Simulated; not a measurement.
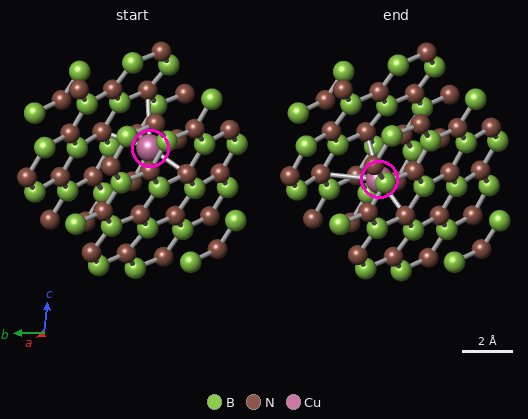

The two relaxed end points of a path for a defect cell of composition CuB16N16 (cell charge +1) (33 atoms in the cell). The picture is a ball-and-stick view of the atoms within 5.2 Å of the middle of the path, seen from a free direction. The moving atom is ringed, with any periodic copies. Bonds to atoms that aren't drawn are left out.

These are results of DFT PBE+D3(BJ), scalar-relativistic, plane waves, PAW, not measurements.

Settings: plane-wave cutoff 420 eV; k-point mesh 2 × 2 × 2; Gaussian smearing 0.02 eV; 5 movable images; climbing image.

Q: What barrier does the band find between them, and by what path?

A: The two ends have the same energy, and the highest point, image 3, lies 0.170 eV above the start. The Cu atom travels furthest, 1.91 Å from end to end, along [0 1 −1], on a path that bends up to 0.22 Å away from the straight line. At the highest image its nearest neighbour (N) is 1.95 Å away, against 1.95 Å at the start, and the surrounding atoms stand up to 0.17 Å off the mean of their end positions. The band converged in 8 iterations, with a climbing image at the top.

Energies of the converged images:

| image | path (Å) | E (eV) |
| --- | --- | --- |
| 0 | 0.00 | 0.000 |
| 1 | 0.36 | 0.033 |
| 2 | 0.71 | 0.116 |
| 3 | 1.07 | 0.170 |
| 4 | 1.43 | 0.116 |
| 5 | 1.79 | 0.032 |
| 6 | 2.14 | 0.000 |

The geometry at the top of the path:

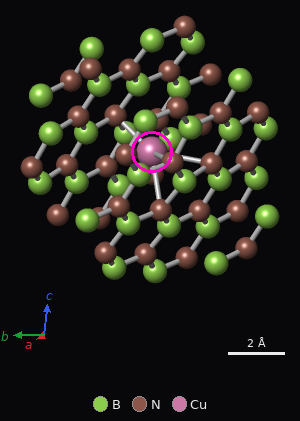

Limits of the set-up: the periodic images lie only 6.7 Å apart, so the values are limited by the cell's size; the cell is charged, on a uniform background, and energies carry no finite-size correction.

Cost: 110 s on 4 threads of AMD EPYC 9R14 (Zen 4), on a shared host, peak memory 1.6 GiB.
